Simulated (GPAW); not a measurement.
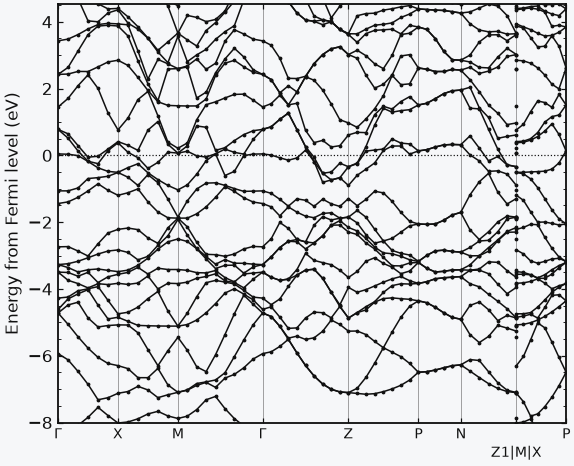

What does this figure show?

Band structure of W₂B, space group I4/mcm, 6 atoms in the primitive cell (a = 5.568 Å, c = 4.744 Å (tetragonal axes)). GPAW 26.7.0; PBE, PAW data sets generated in the run's folder for this functional, no spin polarisation, no spin-orbit coupling, 5×5×5 k mesh, 800 eV cutoff, Fermi-Dirac smearing of 0.05 eV. Energies are counted from the Fermi level.

A metal: bands cross the Fermi level along this path. At P the nearest levels lie 2.06 eV below and 0.13 eV above the Fermi level.

The k mesh is coarse. Spin-orbit coupling is left out, which matters for W. The cell is at 4 GPa in this functional. Bands are joined in order of energy, so crossings between the computed points show as kinks or gaps. In reduced coordinates of the cell that was run, X is (0, 0, 0.5), M is (−0.5, 0.5, 0.5), Z is (0.431, 0.431, −0.431), P is (0.25, 0.25, 0.25), N is (0, 0.5, 0) and Z1 is (−0.431, 0.569, 0.431).

Time and hardware: the PBE band structure behind this (6 atoms in its input) needed 3.8 min on one thread of Arm Neoverse V2. The host was shared, so the time is rough.
